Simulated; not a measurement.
# WO3: a changed input and its effect

System: WO3 (8 atoms in the cell).
Method of the first run: DFT, PBE+U, PAW, plane waves, scalar-relativistic, Ueff = 6.2 eV on W d, spin-polarised.

The structure derives from an entry of the Crystallography Open Database. Text and figures count atoms from 1; the logs count them from 0 in places.

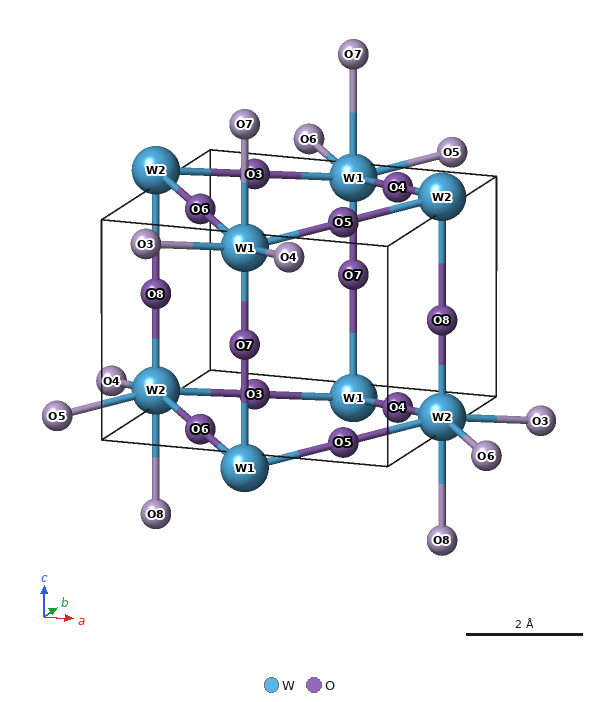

**Figure 1.** The structure (ball-and-stick view of the cell of the calculation, seen slightly off an axis; neighbours outside the cell are drawn fainter; atoms are numbered from 1 in the order of the input).

### The input, the first run
```yaml
crystal:
  lattice:
    - [5.3031, 0.0, 0.0]
    - [0.0, 5.3031, 0.0]
    - [0.0, 0.0, 3.9348]
  atoms:
    - { symbol: W, position: [0.5, 0.0, 0.9336], spin: 1.0 }
    - { symbol: W, position: [0.0, 0.5, 0.0664], spin: 1.0 }
    - { symbol: O, position: [0.25, 0.75, 0.0] }
    - { symbol: O, position: [0.75, 0.75, 0.0] }
    - { symbol: O, position: [0.75, 0.25, 0.0] }
    - { symbol: O, position: [0.25, 0.25, 0.0] }
    - { symbol: O, position: [0.5, 0.0, 0.494] }
    - { symbol: O, position: [0.0, 0.5, 0.506] }
magnetization:
  spin_polarized: true
hamiltonian:
  xc: pbe
  pseudopotentials: { kind: paw }
  hubbard: { sites: [{ species: W, l: d, u_eff: 6.2 }] }
basis:
  ecutwfc: 420
kpoints:
  mp_grid: { grid: [4, 4, 6] }
scf:
  occupations: { method: fermi_dirac, width: 0.05 }
  lower_state_search: "off"
output:
  forces: true
  stress: true
```

Hardware: 2 threads of an Arm (aarch64) CPU, shared host.

### Output, shortened to warnings, some set-up lines, iterations and results (the first run)
```
WARN: the starting moments were not kept: the SCF closed with an absolute magnetisation of 1.4e-5 μB, where they sum to 2 μB in size (2 sites). That is at most 0.1 of that sum. Measured as dr2_m measures the in/out step, that magnetisation stands 3.2e-11 eV from none, at or under the dr2_threshold of 1.0e-7 eV: it is no larger than a step whose dr2_m would equal this threshold. The system may …
Basis set: ecut = 420 eV, 2141 PW (Γ), exchange–correlation on 72×72×54 points (8 copies of the dense FFT grid, shifted against one another)
Symmetry: 16 space group operations
k-points: 24 of 96
Initial density: superposition of atomic densities (chi_scale 0.1, normalization cell, long waves kept (reshape's long-wave potential 0.00 eV rms))
[...]
SCF iter   1: F=—  HF=-24169.144083 eV  |F-HF|=—  |Δ(HF+E_count)|=         —  Δρ=8.65e-2 (↑8.65e-2 ↓8.30e-2)  dr2=3.01e1  dr2_m=6.37e-1  M=0.000 μB ∫|m|=0.847 μB  β_m=0.30  …
SCF iter   2: F=—  HF=-24162.970119 eV  |F-HF|=—  |Δ(HF+E_count)|=    6.17e0  Δρ=3.80e-2 (↑3.80e-2 ↓3.50e-2)  dr2=4.60e0  dr2_m=2.97e-1  M=0.000 μB ∫|m|=0.920 μB  β_m=0.30  …
SCF iter   3: F=—  HF=-24162.214544 eV  |F-HF|=—  |Δ(HF+E_count)|=   7.56e-1  Δρ=2.13e-2 (↑2.13e-2 ↓2.13e-2)  dr2=4.98e-1  dr2_m=1.41e-1  M=0.000 μB ∫|m|=0.924 μB  β_m=0.30  …
SCF iter   4: F=—  HF=-24162.306268 eV  |F-HF|=—  |Δ(HF+E_count)|=   9.17e-2  Δρ=1.25e-2 (↑1.25e-2 ↓1.11e-2)  dr2=2.95e-1  dr2_m=7.83e-2  M=0.000 μB ∫|m|=0.782 μB  β_m=0.30  …
SCF iter   5: F=—  HF=-24162.317458 eV  |F-HF|=—  |Δ(HF+E_count)|=   1.12e-2  Δρ=8.38e-3 (↑5.60e-3 ↓8.38e-3)  dr2=5.70e-2  dr2_m=4.08e-2  M=0.000 μB ∫|m|=0.720 μB  β_m=0.30  …
[... 7 lines ...]
SCF iter  13: F=—  HF=-24162.400334 eV  |F-HF|=—  |Δ(HF+E_count)|=   3.60e-6  Δρ=4.30e-5 (↑4.30e-5 ↓3.40e-5)  dr2=3.73e-6  dr2_m=6.17e-7  M=0.000 μB ∫|m|=0.002 μB  β_m=0.85  …
SCF iter  14: F=—  HF=-24162.400335 eV  |F-HF|=—  |Δ(HF+E_count)|=   1.10e-6  Δρ=1.02e-5 (↑1.02e-5 ↓7.13e-6)  dr2=2.29e-7  dr2_m=3.94e-8  M=0.000 μB ∫|m|=0.001 μB  β_m=0.89  …
SCF iter  15: F=-24162.400336 eV  HF=-24162.400336 eV  |F-HF|=1.27e-9  |Δ(HF+E_count)|=   1.08e-7  Δρ=2.09e-6 (↑2.09e-6 ↓1.61e-6)  dr2=1.74e-8  dr2_m=9.45e-10  M=-0.000 μB …
SCF iter  16: F=-24162.400336 eV  HF=-24162.400336 eV  |F-HF|=7.28e-11  |Δ(HF+E_count)|=   5.46e-9  Δρ=3.69e-7 (↑3.32e-7 ↓3.69e-7)  dr2=4.99e-10  dr2_m=4.30e-11  M=-0.000 μB …
SCF 1 converged in 16 iterations: F = -24162.400336 eV  dr2 = 4.99e-10
SCF converged after 16 iterations
Magnetization: -0.0000 μB (32.0000 up, 32.0000 down)
Absolute magnetization: 0.0000 μB (∫|ρ↑−ρ↓|, with the PAW one-centre terms)
Spin contamination: 0.0000 ħ² per cell (⟨S²⟩ above its minimum at these occupations)
Per-site moments (μB) at R_I (Å): [(-3.8610846748054064e-7, 0.7135169579999999), (-3.8610846740877895e-7, 0.713516958), (1.0289721820000471e-6, 0.7808812497171741), (1.0289721819623692e-6, 0.7808812497171742), (1.0289721820266308e-6, 0.7808812497171741), (1.0289721819373315e-6, 0.7808812497171742), …
Free energy (F): -24162.400336 eV
Harris-Foulkes:  -24162.400336 eV  (|F-HF|=7.28e-11)
Internal energy: -24162.400335 eV  (E = F + TS)
E sigma→0 (E₀):  -24162.400335 eV
Entropy (-TS):   -0.000001 eV (-0.000 meV/atom)
Fermi energy:    7.032490 eV
--- Per-component energies (eV) ---
  E_band       = -699.172844
  E_kinetic    = 1944.362105
  E_local      = -5460.522940  (includes V_loc(G=0)·N_el)
  E_nonlocal   = 282.213391
  E_hartree    = 2012.697528
  E_xc         = -971.590999
  E_vxc        = -1035.237456  (∫ρ·V_xc dr)
  E_hubbard    = 14.101573  (on-site DFT+U / exact-exchange correction)
  E_vhub       = 6.381452  (the Hubbard potential's part of the band-sum identity)
  E_paw        = -18071.961751  (= ΣΔE_a)
  E_vpaw       = -461.779563  (= ΣTr[D̂ρ^β])
  E_aug_tail   = 0.014905  (compensation charges beyond the density's cutoff)
  E_ewald      = -3911.714148
  E_smearing   = -0.000001  (= −TS)
  E_closure    = -0.000000  (closes the sum)
  Σ components = -24162.400336   (vs F -24162.400336, Δ=0.00e0)
--- Forces (eV/Å), atoms counted from 1 ---
  atom   1  W      0.00000000     0.00000000     0.93611125
  atom   2  W      0.00000000     0.00000000    -0.93611125
  atom   3  O      0.00000000     0.00000000     0.00000000
  atom   4  O      0.00000000    -0.00000000     0.00000000
  atom   5  O      0.00000000     0.00000000     0.00000000
  atom   6  O      0.00000000    -0.00000000     0.00000000
  atom   7  O      0.00000000     0.00000000    -1.23240318
  atom   8  O      0.00000000     0.00000000     1.23240318
  max |Σ_I F_I| component: 7.18e-29 eV/Å
--- Stress (GPa, compression-positive) ---
        6.906616       0.000000       0.000000
        0.000000       6.906616       0.000000
        0.000000       0.000000      10.591588
  P = ⅓ Tr σ = 8.1349 GPa (81.349 kbar)
Occupation matrices written to [file]
```

The input of the second run differs as follows (lines with − go, lines with + come):
```diff
+  algorithm: density_mixing
+  mixing: { spin_hold: "off" }
```

Predict how the results change.

The energy is the same within 0.01 meV per atom. The SCF takes 12 iterations against 16.

### Output, shortened to warnings, some set-up lines, iterations and results (the second run)
```
WARN: the starting moments were not kept: the SCF closed with an absolute magnetisation of 5.7e-6 μB, where they sum to 2 μB in size (2 sites). That is at most 0.1 of that sum. Measured as dr2_m measures the in/out step, that magnetisation stands 4.4e-12 eV from none, at or under the dr2_threshold of 1.0e-7 eV: it is no larger than a step whose dr2_m would equal this threshold. The system may …
Basis set: ecut = 420 eV, 2141 PW (Γ), exchange–correlation on 72×72×54 points (8 copies of the dense FFT grid, shifted against one another)
Symmetry: 16 space group operations
k-points: 24 of 96
Initial density: superposition of atomic densities (chi_scale 0.1, normalization cell, long waves kept (reshape's long-wave potential 0.00 eV rms))
[...]
SCF iter   1: F=—  HF=-24169.144083 eV  |F-HF|=—  |Δ(HF+E_count)|=         —  Δρ=8.65e-2 (↑8.65e-2 ↓8.30e-2)  dr2=3.01e1  dr2_m=6.37e-1  M=0.000 μB ∫|m|=0.847 μB  β_m=0.30  …
SCF iter   2: F=—  HF=-24162.970121 eV  |F-HF|=—  |Δ(HF+E_count)|=    6.17e0  Δρ=3.80e-2 (↑3.80e-2 ↓3.50e-2)  dr2=4.60e0  dr2_m=2.97e-1  M=0.000 μB ∫|m|=0.920 μB  β_m=0.39  …
SCF iter   3: F=—  HF=-24162.262250 eV  |F-HF|=—  |Δ(HF+E_count)|=   7.08e-1  Δρ=1.76e-2 (↑1.69e-2 ↓1.76e-2)  dr2=3.74e-1  dr2_m=6.94e-2  M=0.000 μB ∫|m|=0.800 μB  β_m=0.68  …
SCF iter   4: F=—  HF=-24162.382458 eV  |F-HF|=—  |Δ(HF+E_count)|=   1.20e-1  Δρ=6.47e-3 (↑6.47e-3 ↓3.44e-3)  dr2=9.41e-2  dr2_m=7.97e-3  M=0.000 μB ∫|m|=0.436 μB  β_m=0.67  …
SCF iter   5: F=—  HF=-24162.387966 eV  |F-HF|=—  |Δ(HF+E_count)|=   5.51e-3  Δρ=3.21e-3 (↑3.21e-3 ↓2.00e-3)  dr2=1.35e-2  dr2_m=4.18e-3  M=0.000 μB ∫|m|=0.293 μB  β_m=0.77  …
SCF iter   6: F=—  HF=-24162.396031 eV  |F-HF|=—  |Δ(HF+E_count)|=   8.07e-3  Δρ=1.89e-3 (↑1.47e-3 ↓1.89e-3)  dr2=5.45e-3  dr2_m=1.60e-3  M=0.000 μB ∫|m|=0.190 μB  β_m=0.80  …
SCF iter   7: F=—  HF=-24162.399898 eV  |F-HF|=—  |Δ(HF+E_count)|=   3.87e-3  Δρ=7.94e-4 (↑2.57e-4 ↓7.94e-4)  dr2=9.63e-4  dr2_m=1.86e-4  M=0.000 μB ∫|m|=0.071 μB  β_m=0.90  …
SCF iter   8: F=—  HF=-24162.400301 eV  |F-HF|=—  |Δ(HF+E_count)|=   4.03e-4  Δρ=1.19e-4 (↑9.68e-5 ↓1.19e-4)  dr2=1.38e-5  dr2_m=9.77e-6  M=0.000 μB ∫|m|=0.016 μB  β_m=0.95  …
SCF iter   9: F=—  HF=-24162.400335 eV  |F-HF|=—  |Δ(HF+E_count)|=   3.40e-5  Δρ=4.24e-5 (↑4.24e-5 ↓1.72e-5)  dr2=5.60e-6  dr2_m=2.68e-7  M=0.000 μB ∫|m|=0.002 μB  β_m=0.98  …
SCF iter  10: F=-24162.400336 eV  HF=-24162.400335 eV  |F-HF|=3.23e-8  |Δ(HF+E_count)|=   2.44e-7  Δρ=3.99e-6 (↑3.48e-6 ↓3.99e-6)  dr2=5.75e-8  dr2_m=1.99e-9  M=0.000 μB …
SCF iter  11: F=-24162.400336 eV  HF=-24162.400336 eV  |F-HF|=3.57e-9  |Δ(HF+E_count)|=   4.71e-8  Δρ=8.25e-7 (↑7.83e-7 ↓8.25e-7)  dr2=2.23e-9  dr2_m=8.89e-11  M=-0.000 μB …
SCF iter  12: F=-24162.400336 eV  HF=-24162.400336 eV  |F-HF|=1.42e-10  |Δ(HF+E_count)|=   4.56e-9  Δρ=1.57e-7 (↑1.07e-7 ↓1.57e-7)  dr2=3.43e-11  dr2_m=5.10e-12  M=-0.000 μB …
SCF 1 converged in 12 iterations: F = -24162.400336 eV  dr2 = 3.43e-11
SCF converged after 12 iterations
Magnetization: -0.0000 μB (32.0000 up, 32.0000 down)
Absolute magnetization: 0.0000 μB (∫|ρ↑−ρ↓|, with the PAW one-centre terms)
Spin contamination: 0.0000 ħ² per cell (⟨S²⟩ above its minimum at these occupations)
Per-site moments (μB) at R_I (Å): [(-7.793216357453868e-8, 0.7135169579999999), (-7.793216356830235e-8, 0.713516958), (2.922572165705683e-7, 0.7808812497171741), (2.9225721658772796e-7, 0.7808812497171742), (2.9225721655219593e-7, 0.7808812497171741), (2.9225721659756736e-7, 0.7808812497171742), …
Free energy (F): -24162.400336 eV
Harris-Foulkes:  -24162.400336 eV  (|F-HF|=1.42e-10)
Internal energy: -24162.400335 eV  (E = F + TS)
E sigma→0 (E₀):  -24162.400335 eV
Entropy (-TS):   -0.000001 eV (-0.000 meV/atom)
Fermi energy:    7.032482 eV
--- Per-component energies (eV) ---
  E_band       = -699.173073
  E_kinetic    = 1944.362083
  E_local      = -5460.522874  (includes V_loc(G=0)·N_el)
  E_nonlocal   = 282.213416
  E_hartree    = 2012.697463
  E_xc         = -971.590987
  E_vxc        = -1035.237446  (∫ρ·V_xc dr)
  E_hubbard    = 14.101567  (on-site DFT+U / exact-exchange correction)
  E_vhub       = 6.381416  (the Hubbard potential's part of the band-sum identity)
  E_paw        = -18071.961760  (= ΣΔE_a)
  E_vpaw       = -461.779595  (= ΣTr[D̂ρ^β])
  E_aug_tail   = 0.014905  (compensation charges beyond the density's cutoff)
  E_ewald      = -3911.714148
  E_smearing   = -0.000001  (= −TS)
  E_closure    = -0.000000  (closes the sum)
  Σ components = -24162.400336   (vs F -24162.400336, Δ=0.00e0)
--- Forces (eV/Å), atoms counted from 1 ---
  atom   1  W      0.00000000     0.00000000     0.93612269
  atom   2  W      0.00000000     0.00000000    -0.93612269
  atom   3  O      0.00000000     0.00000000     0.00000000
  atom   4  O      0.00000000    -0.00000000     0.00000000
  atom   5  O      0.00000000     0.00000000     0.00000000
  atom   6  O      0.00000000    -0.00000000     0.00000000
  atom   7  O      0.00000000     0.00000000    -1.23241350
  atom   8  O      0.00000000     0.00000000     1.23241350
  max |Σ_I F_I| component: 2.22e-16 eV/Å
--- Stress (GPa, compression-positive) ---
        6.906640       0.000000       0.000000
        0.000000       6.906640       0.000000
        0.000000       0.000000      10.591616
  P = ⅓ Tr σ = 8.1350 GPa (81.350 kbar)
Occupation matrices written to [file]
```

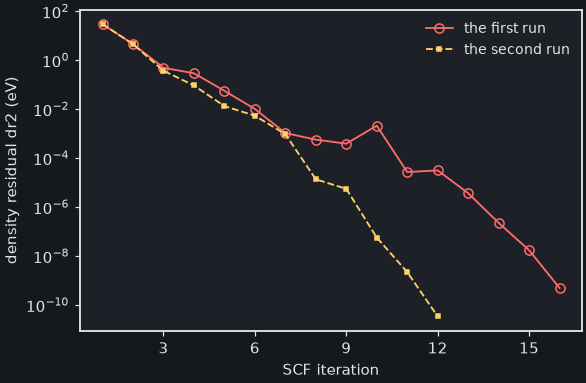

**Figure 2.** Convergence of the two runs: density residual dr2 against the SCF iteration. The first run takes 16 iterations in all, and the second run takes 12.

### The two runs side by side

```tsv
quantity	the first run	the second run
outcome	converged	converged
free energy per atom (eV)	−3020.3000	−3020.3000
net moment of the cell (μB)	0.00	0.00
absolute moment of the cell (μB)	0.00	0.00
pressure (GPa)	8.13	8.13
largest force (eV/Å)	1.232	1.232
SCF iterations	16	12
irreducible k-points	24	24
plane waves at Γ	2141	2141
wall time (shared host)	9.8 s	8.7 s
```

For both runs: Warnings: some starting moments were not kept. Spin–orbit coupling is left out, which matters for W. The cell is under a pressure of 8.1 GPa at this level, so it is not at its equilibrium volume.
